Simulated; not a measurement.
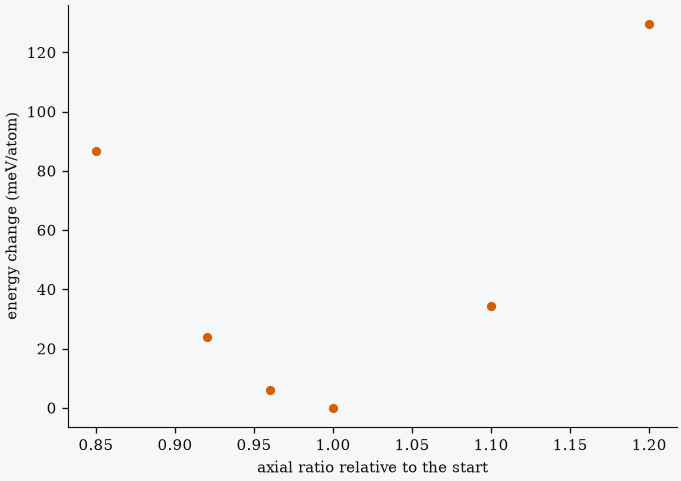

The picture above shows the energy change against relative axial ratio.

Method: deformation of a crystal at fixed volume, lengths along the axis scaled against those across it, fractional coordinates fixed, by plane-wave density functional theory with PAW datasets, free energies less that of the undisturbed cell, pressure positive in compression; scalar-relativistic. Level: r2SCAN, no spin polarisation.

For which of these solids was it computed?
A. Mo, Im-3m (No. 229), 15.5 Å³/atom, path tetragonal
B. BN, F-43m (No. 216), 6.0 Å³/atom, path tetragonal
C. NiO₂, P-3m1 (No. 164), 10.3 Å³/atom, path axial

C, NiO₂: energy change from 0 meV/atom to 130 meV/atom. The others give: Mo, energy change from 0 meV/atom to 922 meV/atom; BN, energy change from 0 meV/atom to 1771 meV/atom.

For BN, limits of the calculation: reference crystal is not relaxed.

For Mo, limits of the calculation: reference crystal is not relaxed.

For NiO₂, limits of the calculation: run without spin, though Ni often carries a moment; the atomic fractions, and in a volume scan the shape, are frozen while scaling, which makes layered, chain and framework solids too stiff.

Timing: 32 of the runs behind this (r2SCAN single point) needed 8.8 to 37 s of wall time each (median 23 s), on one thread of AMD EPYC (Zen 3) or Arm Neoverse V1. Launch command: `dft run input.yaml --threads 1 --pin off --max-ram 2560MiB --backend cpu --events-out ev --progress --plain --runs-dir out`. The hosts were shared with other jobs. The program was a development build.
